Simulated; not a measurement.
System: CdI2-type SnS2, space group P-3m1, 3 atoms in the cell, relaxed with r2SCAN+rVV10; a = 3.661 Å, c = 5.962 Å (hexagonal axes). Starting point: PBE, built-in PAW set, no spin polarisation, no spin-orbit coupling, 6×6×2 k mesh, 420 eV cutoff, fixed occupations. Many-body step: G0W0 with empty bands 112, screening cutoff 80 eV and frequency treatment contour deformation.

In PBE the smallest gap over these k points is 1.52 eV, with direct gaps of 1.95 eV at Γ, 1.98 eV at M and 2.09 eV at L.

Question: What does G0W0 give?

Answer: Over the k points that were corrected, the smallest gap goes from 1.52 eV in PBE (Γ to L) to 2.35 eV in G0W0 (Γ to L), a change of +0.83 eV (+55 %). Counted from the valence top, the lowest empty level moves by +0.85 eV at Γ, +0.82 eV at M and +0.83 eV at L; over the 12 points that were corrected the shifts run from +0.82 to +1.02 eV: a spread of 0.20 eV on a mean of 0.91 eV, so one scissor shift describes this level only roughly. The quasiparticle weight (renormalisation factor) lies between 0.71 and 0.78 for the top filled and first empty levels.

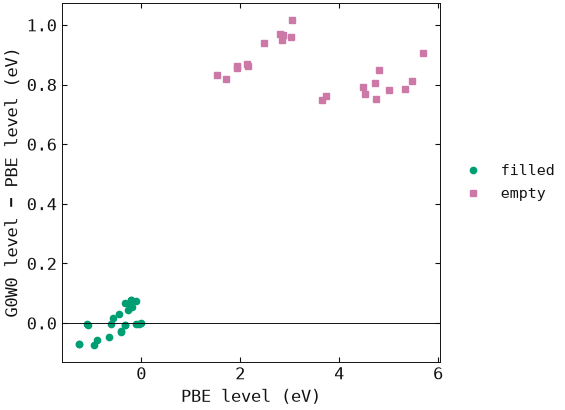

Change of each level from PBE to G0W0 against its PBE energy, both sets counted from their own valence top.

```
k point  PBE direct gap (eV)  G0W0 direct gap (eV)
      Γ                 1.95                  2.80
      M                 1.98                  2.76
      L                 2.09                  2.91
```

The k mesh is coarse (spacing up to 0.53 Å⁻¹), so the values aren't converged. Spin-orbit coupling is left out, which matters for Sn. Bands, cutoffs and mesh are finite, so these values aren't at the basis limit.

Run time: the run behind this (3 atoms in its input) took 11 s (wall time) on 4 threads of Arm Neoverse V2, with a peak memory of 0.42 GiB. Command: `dft run input.yaml --threads 4 --pin off --max-ram 5529MiB --backend cpu --events-out ev --progress --plain --runs-dir out`. The host was shared with other jobs. The program was a development build.
